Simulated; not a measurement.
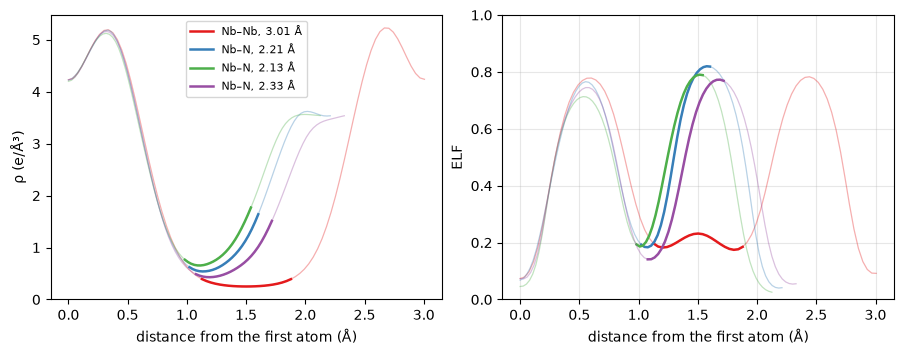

NbN (slab). Valence electron density and ELF along straight lines between neighbouring atoms. Thin, pale parts lie inside the atomic spheres.

Relaxed with some atoms or directions held in place (force components of up to 1.0 eV/Å remain).

All numbers below come from an electronic-structure code, DFT PBE, scalar-relativistic, plane waves, PAW.

The density is the valence pseudo-density of a PAW calculation; it isn't the true density close to the nuclei.

Compare the contacts.

Answer. Nb–Nb (3.01 Å): the density is about 0.25 e/Å³ at the midpoint; the ELF is about 0.25 at the midpoint: no localised pair shows between them.
Nb–N (2.21 Å): ρ at the midpoint is about 0.54 e/Å³; the ELF peaks at about 0.80 in the valence shell of N, 0.6 Å from its nucleus, and drops to about 0.20 between the two atoms; no shared electron pair shows on this line.
Nb–N (2.13 Å): ρ is about 0.67 e/Å³ halfway; the ELF peaks at about 0.80 in the valence shell of N, 0.6 Å from its nucleus, and is about 0.20 at the midpoint; no localised pair shows between them.
Nb–N (2.33 Å): ρ is about 0.43 e/Å³ halfway; the ELF peaks at about 0.75 in the valence shell of N, 0.6 Å from its nucleus, and is about 0.15 at the midpoint: no shared electron pair shows on this line.

Run time: a run of the PBE relaxation behind this (36 atoms in its input) took 2.3 min (wall time) on 4 threads of Intel Xeon 6975P-C (Granite Rapids), with a peak memory of 4.5 GiB. Command: `dft run input.yaml --threads 4 --pin off --max-ram 11264MiB --backend cpu --events-out ev --progress --plain --runs-dir out`. The host was shared, and the program was a development build.
